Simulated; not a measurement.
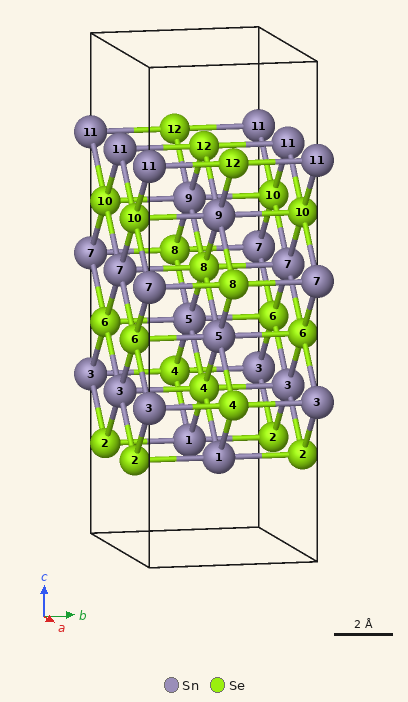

*The input geometry (ball-and-stick view of the 2 × 1 repeat of the cell, with the vacuum cut short, seen slightly off an axis; atoms are numbered from 1 in the order of the input). An atom can appear more than once, as a periodic image.*

Near neighbours in the periodic cell (some may lie outside the picture): Sn has 4 Se at 3.03 Å; Se has 4 Sn at 3.03 Å; Sn has 6 Se at 3.03 Å; Se has 6 Sn at 3.03 Å.

Run report: SnSe, single-point calculation (part 1 of 2)

System: SnSe (slab, 12 atoms in the cell).
Method: DFT PBE, scalar-relativistic, plane waves, PAW, no spin polarisation.

The structure derives from an entry of the Crystallography Open Database. It belongs to a series of runs on one base structure; here: (1 1 0) slab cut from the bulk. Figures and captions count atoms from 1; the log counts them from 0 in places.

**Log**
```
Engine: dft, aarch64-unknown-linux-gnu
Pseudopotentials: kind: paw
Pseudopotential: Sn, paw, valence charge 14, recommended cutoff 420 eV (normal), Sn.paw
Pseudopotential: Se, paw, valence charge 16, recommended cutoff 420 eV (normal), Se.paw
Functional definition: PBE
  parameter kappa = 0.804
  parameter beta = 0.06672455060314922
  exchange = pbe_x(kappa = kappa, mu = beta*pi^2/3)
  correlation = pbe_c(beta = beta)
Crystal: 12 atoms, lattice volume = 668.126 Å³
Basis set: ecut = 420 eV, 13111 PW (Γ), exchange–correlation on 60×90×360 points (8 copies of the dense FFT grid, shifted against one another)
Bands: 108, of which v1, the nominal top of the filled ones, is band 90 counted from 1 (89 counted from 0)
Symmetry: 4 space group operations
k-points: 20 of 48
Non-local potential: Sn, projectors of the file, l = 0: 2, l = 1: 2, l = 2: 2, l = 3: 2
Non-local potential: Se, projectors of the file, l = 0: 2, l = 1: 2, l = 2: 3, l = 3: 1
PAW form: soft (Blöchl's): semilocal exchange-correlation on the pseudo side does not see the compensation charge
PAW one-centre angular grid: Sn, 590 points (default); XC on 64 Gauss nodes
PAW one-centre angular grid: Se, 590 points (default); XC on 64 Gauss nodes
Initial density: superposition of atomic densities (neutral atoms: chi_scale 0, normalization atom), corrected by the library's trained network
Initial wavefunctions: pseudopotential atomic-orbital guess
Functional: x = pbe(κ = 0.804, μ = 0.2195149727645171), c = pbe(β = 0.06672455060314922)
SCF iter   1: F=—  HF=-68963.543859 eV  |F-HF|=—  |Δ(HF+E_count)|=         —  Δρ=1.58e-3  dr2=5.39e-2  ethr=1.77e-3  p=-0.000 e·Å  D=-1.17e-14 V/Å  ΔV_dip=0.00 eV  dr2_dipole=1.97e-8  V_vac-E_F(+/−)=4.41/4.41 eV  ⟨swp⟩=7.2  Hψ=8545  notcnv=0  defer=30
efield: sawtooth ramp at fractional position 0.9800 (placed from the atoms, in the widest stretch of the axis that holds none; the zero of the levels goes with the place), width 0.0400; the density the first Hamiltonian is built on has a dipole p = -0.000 e·Å; the dipole correction subtracts the counter field D = -1.17e-14 V/Å, which shifts the + side's vacuum level by +0.00 eV against the − side's; the planar-averaged density in the ramp window peaks in size at 1.5e-5 e/Å³
preconditioner: auto → Resta (q_TF=auto, 2.193 Å⁻¹)  ε∞=2.9  [insulator: Δε(μ)=0.361 eV  Ē_g=8.133 eV  σ=0.050 eV  W_gap=1.00  n_scr=126 (ndim 8)  ℏωp=11.1 eV  f_vac=0.465  D(μ)=0.00/eV (n_scr^D=0)  ε∞_Penn≈2.9  vacuum switching on, ρ_ref=4.8e-3 e/Å³]
SCF iter   2: F=—  HF=-68963.530570 eV  |F-HF|=—  |Δ(HF+E_count)|=   1.33e-2  Δρ=7.10e-4  dr2=6.94e-3  ethr=3.00e-5  p=0.000 e·Å  D=2.31e-5 V/Å  ΔV_dip=-0.00 eV  dr2_dipole=5.68e-7  V_vac-E_F(+/−)=4.36/4.36 eV  ⟨swp⟩=2.8  Hψ=3828  notcnv=0  defer=186
SCF iter   3: F=—  HF=-68963.530791 eV  |F-HF|=—  |Δ(HF+E_count)|=   2.21e-4  Δρ=3.89e-4  dr2=5.41e-3  ethr=3.85e-6  p=-0.000 e·Å  D=-7.79e-5 V/Å  ΔV_dip=0.00 eV  dr2_dipole=6.89e-6  V_vac-E_F(+/−)=4.39/4.39 eV  ⟨swp⟩=2.6  Hψ=3214  notcnv=0  defer=186
SCF iter   4: F=—  HF=-68963.530859 eV  |F-HF|=—  |Δ(HF+E_count)|=   6.77e-5  Δρ=2.26e-4  dr2=2.14e-3  ethr=3.01e-6  p=0.001 e·Å  D=2.16e-4 V/Å  ΔV_dip=-0.01 eV  dr2_dipole=5.14e-5  V_vac-E_F(+/−)=4.36/4.36 eV  ⟨swp⟩=2.0  Hψ=2212  notcnv=0  defer=186
SCF iter   5: F=—  HF=-68963.530869 eV  |F-HF|=—  |Δ(HF+E_count)|=   9.92e-6  Δρ=1.05e-4  dr2=5.81e-4  ethr=1.19e-6  p=-0.002 e·Å  D=-5.41e-4 V/Å  ΔV_dip=0.01 eV  dr2_dipole=3.24e-4  V_vac-E_F(+/−)=4.38/4.36 eV  ⟨swp⟩=2.0  Hψ=2133  notcnv=0  defer=186
SCF iter   6: F=—  HF=-68963.530913 eV  |F-HF|=—  |Δ(HF+E_count)|=   4.46e-5  Δρ=7.50e-5  dr2=6.86e-4  ethr=3.23e-7  p=0.003 e·Å  D=6.93e-4 V/Å  ΔV_dip=-0.02 eV  dr2_dipole=5.32e-4  V_vac-E_F(+/−)=4.36/4.38 eV  ⟨swp⟩=2.0  Hψ=2211  notcnv=0  defer=186
SCF iter   7: F=—  HF=-68963.530888 eV  |F-HF|=—  |Δ(HF+E_count)|=   2.49e-5  Δρ=3.37e-5  dr2=8.65e-5  ethr=3.23e-7  p=0.001 e·Å  D=2.39e-4 V/Å  ΔV_dip=-0.01 eV  dr2_dipole=6.31e-5  V_vac-E_F(+/−)=4.37/4.37 eV  ⟨swp⟩=1.6  Hψ=1957  notcnv=0  defer=186
SCF iter   8: F=—  HF=-68963.530831 eV  |F-HF|=—  |Δ(HF+E_count)|=   5.78e-5  Δρ=1.11e-5  dr2=4.25e-6  ethr=4.80e-8  p=0.000 e·Å  D=4.68e-5 V/Å  ΔV_dip=-0.00 eV  dr2_dipole=2.50e-6  V_vac-E_F(+/−)=4.37/4.37 eV  ⟨swp⟩=1.1  Hψ=2161  notcnv=0  defer=236
SCF iter   9: F=-68963.530832 eV  HF=-68963.530832 eV  |F-HF|=4.73e-8  |Δ(HF+E_count)|=   1.45e-6  Δρ=2.64e-6  dr2=8.44e-8  ethr=5.56e-11  p=0.000 e·Å  D=3.49e-6 V/Å  ΔV_dip=-0.00 eV  dr2_dipole=1.26e-8  V_vac-E_F(+/−)=4.37/4.37 eV  ⟨swp⟩=16.4  Hψ=18706  notcnv=0
SCF 1 converged in 9 iterations: F = -68963.530832 eV  dr2 = 8.44e-8
  greatest PAW one-centre occupation: 1.000 electrons in one spin orbital (limit 2), on the Se atom at site 5 (counted from 0), in its partial waves of l = 2
```

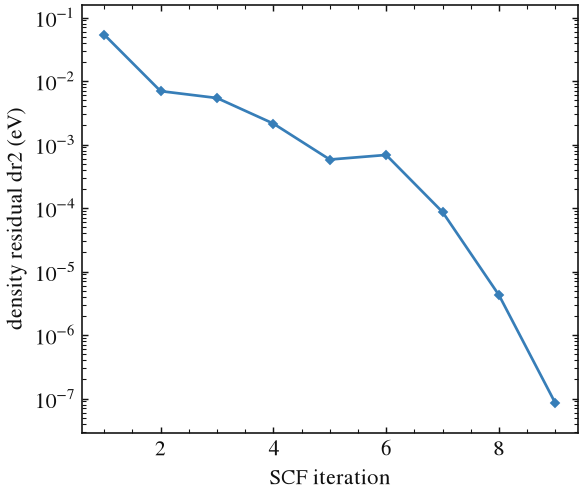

*Convergence of the self-consistent field: density residual dr2 against the SCF iteration.*

The residual falls almost steadily, with no more than small rises.

```
WARN: The output density's exchange-correlation potential varies sharply where the density is thin. Do not read a vacuum level from v_tot or v_xc, or from such a field of the output density. On a cell that repeats whose density bears no net charge and no dipole along the vacuum's axis use v_es (v_loc + v_h of the components); under efield.dipole_correction with no amplitude use v_es + v_field, which holds any external_charges[].barrier, or the levels of the report's work_function block, which leave it out; under a non-zero efield.amplitude the vacuum is tilted and has no level; on a cell that repeats and bears such a dipole with no correction it is tilted too, and efield.dipole_correction with no amplitude gives each side of its ramp a level where efield: is served; in a cell that repeats whose density bears a net charge (total_charge, or a fill off its count) it is curved and has none; of a slab under crystal.periodic whose density bears no net charge use v_es, which has a level on each side, short of where the two are joined; of another it falls or rises all the way out and has none; of a slab beside external_charges read slab_vacuum_level instead, which it has where they leave it neutral. The grid or the basis barely resolves most such structure, and the values can differ between equally converged runs; as a rule a tighter scf.convergence.dr2_threshold does not remove it. Where the density itself ripples (under the LDA too) a higher basis.ecutwfc lessens it. The files hold the spikes' plane waves up to the density's cutoff. Files: v_tot_of_output_density and the like, and their columns of v_z.tsv (output.write_potential); v_xc_of_output_density and the like, and their columns of v_comp_z.tsv (output.write_potential_components). Measured: with its Gaussian average of σ = 0.25 Å subtracted twice, the exchange-correlation potential is over 0.1 eV at 20 of the grid points where the equally averaged density (valence and model cores) is under 1e-3 e/Å³, and 0.140 eV at the most among them, at an averaged density of 1.2e-8 e/Å³. See output.write_potential in the manual, Limitations
SCF converged after 9 iterations
Free energy (F): -68963.530832 eV
Harris-Foulkes:  -68963.530832 eV  (|F-HF|=4.73e-8)
Internal energy: -68963.530832 eV  (E = F + TS)
E sigma→0 (E₀):  -68963.530832 eV
Entropy (-TS):   -0.000000 eV (-0.000 meV/atom)
Fermi energy:    2.174397 eV
Dipole field:    D = -0.000079 V/Å  (p = -0.000292 e·Å, saw-weighted, corrected)
Work function:   Φ+ = 4.3696 eV   Φ− = 4.3676 eV
Levels:          The Fermi level and band energies are counted from a zero that moves with the ramp; work functions are not
--- Per-component energies (eV) ---
  E_band       = -4074.780932
  E_kinetic    = 1809.903410
  E_local      = -143506.779508  (includes V_loc(G=0)·N_el)
  E_nonlocal   = -3771.301273
  E_hartree    = 71669.276866
  E_xc         = -2919.796750
  E_vxc        = -1161.076493  (∫ρ·V_xc dr)
  E_paw        = -36264.487578  (= ΣΔE_a)
  E_vpaw       = -784.051806  (= ΣTr[D̂ρ^β])
  E_aug_tail   = -0.003410  (compensation charges beyond the density's cutoff)
  E_efield     = 0.000000  (sawtooth field / dipole correction)
  E_vefield    = 0.000000  (∫n·V_field dr)
  E_ewald      = 44019.657410
  E_smearing   = -0.000000  (= −TS)
  E_closure    = 0.000000  (closes the sum)
  Σ components = -68963.530832   (vs F -68963.530832, Δ=0.00e0)
--- Forces (eV/Å), atoms counted from 1 ---
  atom   1  Sn     0.00000000     0.00000000     0.69473795
  atom   2  Se     0.00000000     0.00000000     0.57497863
  atom   3  Sn     0.00000000     0.00000000    -0.94375453
  atom   4  Se     0.00000000     0.00000000    -0.74884728
  atom   5  Sn     0.00000000     0.00000000     0.42465613
  atom   6  Se     0.00000000     0.00000000     0.44176326
  atom   7  Sn     0.00000000     0.00000000    -0.42474653
  atom   8  Se     0.00000000     0.00000000    -0.44168749
  atom   9  Sn     0.00000000     0.00000000     0.94371245
  atom  10  Se     0.00000000     0.00000000     0.74889434
  atom  11  Sn     0.00000000     0.00000000    -0.69475148
  atom  12  Se     0.00000000     0.00000000    -0.57494912
  max |Σ_I F_I| component: 6.33e-6 eV/Å
--- Stress (GPa, compression-positive) ---
       -0.913813       0.000000       0.000000
        0.000000      -0.896925       0.000000
        0.000000       0.000000      -1.098308
  P = ⅓ Tr σ = -0.9697 GPa (-9.697 kbar)
--- Band table (eV; the first three rows and the last of 20) ---
  k-point 0: bands = ["-45.6940", "-45.6939", "-45.6929", "-45.6928", "-45.6700", "-45.6699", "-45.6650", "-45.6649", "-45.6602", "-45.6601", "-45.4154", "-45.4154", "-45.4140", "-45.4139", "-45.4113", "-45.4113", "-45.4110", "-45.4109", "-45.4094", "-45.4094", "-44.7342", "-44.7342", "-44.7229", "-44.7228", "-44.7187", "-44.7187", "-44.6869", "-44.6868", "-44.6860", "-44.6860", "-19.8225", "-19.8224", "-19.8167", "-19.8166", "-19.7608", "-19.7607", "-19.7483", "-19.7482", "-19.7436", "-19.7435", "-19.5458", "-19.5366", "-19.5345", "-19.5332", "-19.5311", "-19.5298", "-19.5284", "-19.5269", "-19.5219", "-19.5205", "-19.2016", "-19.2014", "-19.1802", "-19.1801", "-19.1786", "-19.1785", "-19.1562", "-19.1561", "-19.1541", "-19.1540", "-11.4723", "-11.2010", "-10.7520", "-10.4370", "-9.8221", "-9.8207", "-5.1052", "-4.8227", "-4.6027", "-4.0667", "-3.9269", "-3.2226", "-2.9892", "-2.5094", "-1.8089", "-1.2000", "-1.0229", "-0.9747", "-0.7112", "-0.3951", "-0.1609", "-0.0545", "0.0005", "0.1861", "0.4574", "0.8363", "1.0272", "1.1314", "1.3045", "1.8220", "2.8442", "3.6864", "3.8450", "3.8726", "4.4586", "4.6571", "5.0188", "5.2200", "5.6651", "5.8823", "5.9115", "6.0432", "6.2163", "6.2335", "6.4880", "6.5347", "6.6867", "6.9192"]
```

Timing: a run of the PBE single point behind this (12 atoms in its input) took 3.7 min of wall time on one thread of Arm Neoverse V2, with a peak memory of 1.4 GiB. Launch command: `dft run input.yaml --threads 1 --pin off --max-ram 2560MiB --backend cpu --events-out ev --progress --plain --runs-dir out`. The host was shared with other jobs. The program was a development build.
